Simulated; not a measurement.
The structure in question:

```
Ti Al C
1.0
     3.02257    0.00000    0.00000
    -1.51129    2.61763    0.00000
     0.00000    0.00000   47.77623
Ti Al C
15 6 9
Direct
  0.66667 0.33333 0.83333
  0.00000 0.00000 0.78454
  0.00000 0.00000 0.69026
  0.33333 0.66667 0.97640
  0.33333 0.66667 0.88213
  0.33333 0.66667 0.16667
  0.66667 0.33333 0.11787
  0.66667 0.33333 0.02360
  0.00000 0.00000 0.30974
  0.00000 0.00000 0.21546
  0.00000 0.00000 0.50000
  0.33333 0.66667 0.45120
  0.33333 0.66667 0.35693
  0.66667 0.33333 0.64307
  0.66667 0.33333 0.54880
  0.66667 0.33333 0.92944
  0.66667 0.33333 0.73723
  0.33333 0.66667 0.26277
  0.33333 0.66667 0.07056
  0.00000 0.00000 0.59610
  0.00000 0.00000 0.40390
  0.00000 0.00000 0.85994
  0.33333 0.66667 0.80673
  0.00000 0.00000 0.00000
  0.66667 0.33333 0.19327
  0.00000 0.00000 0.14006
  0.66667 0.33333 0.33333
  0.33333 0.66667 0.52661
  0.66667 0.33333 0.47339
  0.33333 0.66667 0.66667
```

Question: Work out the structure from the coordinates.

Answer: It has the composition Ti₅Al₂C₃. It belongs to space group R-3m (No. 166) and has a rhombohedral (trigonal R) lattice. Cell content 15 Ti, 6 Al, 9 C; Z = 3. Within bonding distance, the neighbour counts come to Ti 9 to 12 (mean 9.6), Al 6 and C 6. Some metal-metal contacts may not be counted.

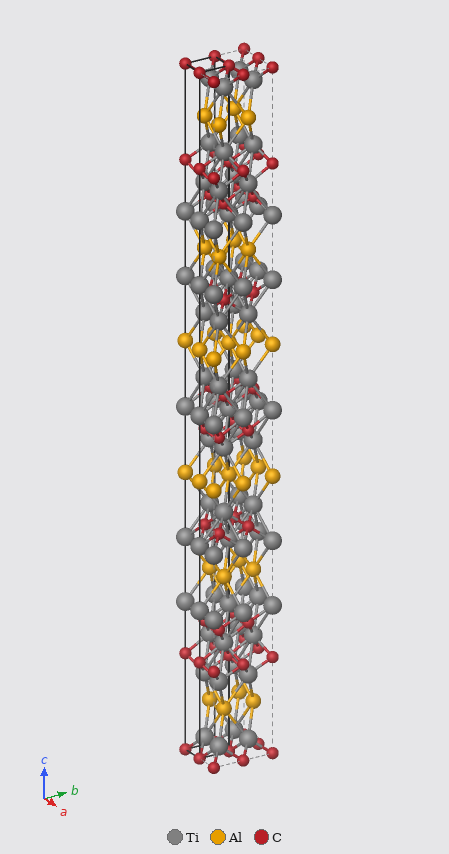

We look at a ball-and-stick model of the crystal slightly off an axis. Solid lines give the conventional unit cell, repeated here 2×2×1 times. Colours: titanium grey, aluminium orange, carbon red.

Its origin is a structure listed in the Materials Project. Atoms and cell were optimised with DFT LDA, scalar-relativistic, plane waves, PAW.

Time and hardware: a run of the LDA cell relaxation behind this (10 atoms in its input) needed 92 s (wall time) on 4 threads of Intel Xeon Platinum 8375C (Ice Lake), with a peak memory of 1.2 GiB. The command was `dft run input.yaml --threads 4 --pin off --max-ram 12288MiB --backend cpu --events-out ev --progress --plain --runs-dir out`. The host was shared, and the program was a development build.
